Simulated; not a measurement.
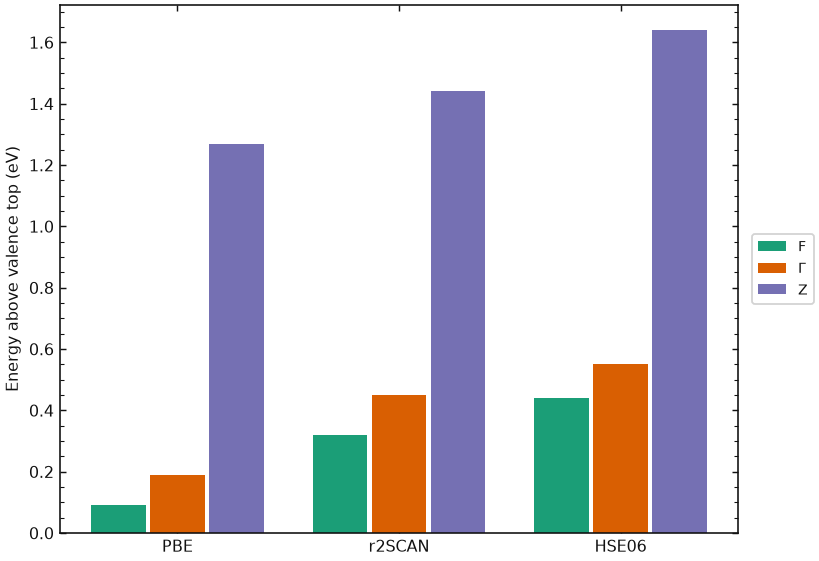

Lowest conduction level at each named k point, counted from the valence-band top at Γ, by several methods on one cell of TlBiSe2, space group R-3m (No. 166), 4 atoms in the primitive cell, relaxed with r2SCAN+rVV10, then under −1.73 % epitaxial xy strain; a = 4.178 Å, c = 22.992 Å (hexagonal axes). All runs are without spin-orbit coupling and carry no moments. Points keep the names that they have in the unstrained cell. The names follow the standardised cell of this lattice; in reduced coordinates of the cell that was run, F is (0.5, 0, 0.5) and Z is (0.5, 0.5, 0.5).

**Does HSE06 shift these levels rigidly from PBE?**

The shifts are +0.35 eV at F, +0.36 eV at Γ and +0.37 eV at Z, and at points that aren't plotted +0.47 eV (L): over the named points that both runs hold, a spread of 0.12 eV on a mean of 0.39 eV, so one shift describes them only roughly.

**How do the methods rank at F?**

From low to high: PBE 0.09, r2SCAN 0.32, HSE06 0.44 eV.

**Do the methods agree on which of these conduction levels is lowest?**

Yes: all put it at F.

| method | program | F (eV) | Γ (eV) | Z (eV) |
| --- | --- | --- | --- | --- |
| PBE | unnamed code | 0.09 | 0.19 | 1.27 |
| r2SCAN | unnamed code | 0.32 | 0.45 | 1.44 |
| HSE06 | unnamed code | 0.44 | 0.55 | 1.64 |

Settings. PBE: built-in PAW set, 8×8×8 k mesh, 420 eV cutoff, Fermi-Dirac smearing of 0.02 eV. r2SCAN: built-in PAW set, 8×8×8 k mesh, 500 eV cutoff, Fermi-Dirac smearing of 0.02 eV. HSE06: built-in PAW set, 6×6×6 k mesh, 420 eV cutoff, Fermi-Dirac smearing of 0.02 eV.

Spin-orbit coupling is left out, which matters for Bi, Tl and Se and can close so small a gap. With spin-orbit coupling the bands at Γ invert, which makes this a topological insulator. The cell comes from a database of computed structures, and whether it is the stable form of this composition wasn't checked. r2SCAN and HSE06: the PAW data sets were made with another functional. The names follow the standardised cell of this lattice; in reduced coordinates of the cell that was run, L is (0.5, 0, 0).

Wall times with 4 atoms in the input: PBE single point, 4.5 s; r2SCAN single point, 11 s; HSE06 single point, 4.7 min. They ran on 4 threads of Arm Neoverse V1. Launch command: `dft run input.yaml --threads 4 --pin off --max-ram 4608MiB --backend cpu --events-out ev --progress --plain --runs-dir out`. The times give a sense of scale, and aren't a controlled comparison. The hosts were shared with other jobs. The program was a development build.
